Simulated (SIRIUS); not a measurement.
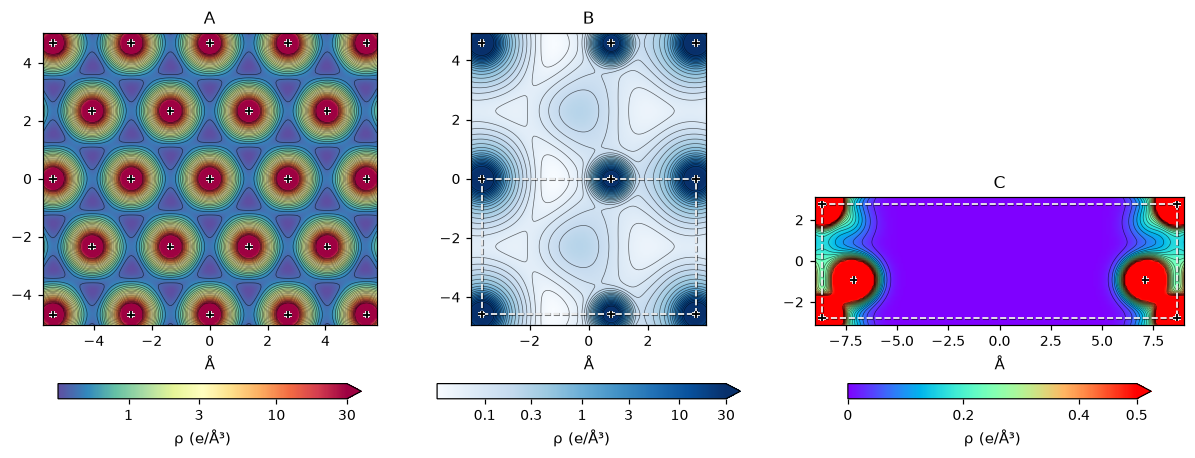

The total electron density of 3 systems, each on a plane through atoms (crosses mark nuclei in the plane).

Method: Kohn-Sham DFT of a periodic cell, PBEsol, all-electron FP-LAPW in SIRIUS.

System 1: Mg3Sb2, the (11̄0) plane of the conventional cell. Space group P-3m1; not relaxed (largest force 0.5 eV/Å).

```xyz
5
Lattice="4.5820 0.0000 0.0000 -2.2910 3.9681 0.0000 0.0000 0.0000 7.2440" Properties=species:S:1:pos:R:3 pbc="T T T"
Sb    2.2910    1.3227    5.5417
Sb    0.0000    2.6454    1.7023
Mg    0.0000    0.0000    0.0000
Mg    2.2910    1.3227    2.6803
Mg    0.0000    2.6454    4.5637
```

System 2: Ir, the (111) plane of the conventional cell. Space group Fm-3m.

```
Ir
1.0
     3.83120    0.00000    0.00000
     0.00000    3.83120    0.00000
     0.00000    0.00000    3.83120
Ir
4
Direct
  0.00000 0.00000 0.00000
  0.50000 0.50000 0.00000
  0.50000 0.00000 0.50000
  0.00000 0.50000 0.50000
```

System 3: MoS2, the (110) plane of the conventional cell. Space group P-6m2; a cell that goes back to a database of computed crystals (as listed there, or changed since), not necessarily the ambient phase.

```xyz
3
Lattice="3.1841 0.0000 0.0000 -1.5921 2.7575 0.0000 0.0000 0.0000 17.3346" Properties=species:S:1:pos:R:3 pbc="T T T"
Mo    0.0000    0.0000    0.0000
S     0.0000    1.8384   15.7833
S     0.0000    1.8384    1.5513
```

> Match each panel to its system.

Panel A is system 2, Ir: the plane holds Ir. Ir–Ir (2.71 Å): ρ at the midpoint is about 0.46 e/Å³. Panel B is system 1, Mg3Sb2: the plane holds Sb and Mg. Mg–Sb (2.86 Å): ρ at the midpoint is about 0.26 e/Å³. Panel C is system 3, MoS2: the plane holds Mo and S. Mo–S (2.41 Å): the density is about 0.6 e/Å³ at the midpoint.

Cost: 3 timed runs behind this (PBEsol single point) took 43 s to 9.7 min of wall time each, on 1 to 2 threads of various AMD EPYC and Arm Neoverse processors. The hosts were shared, so the times are rough.
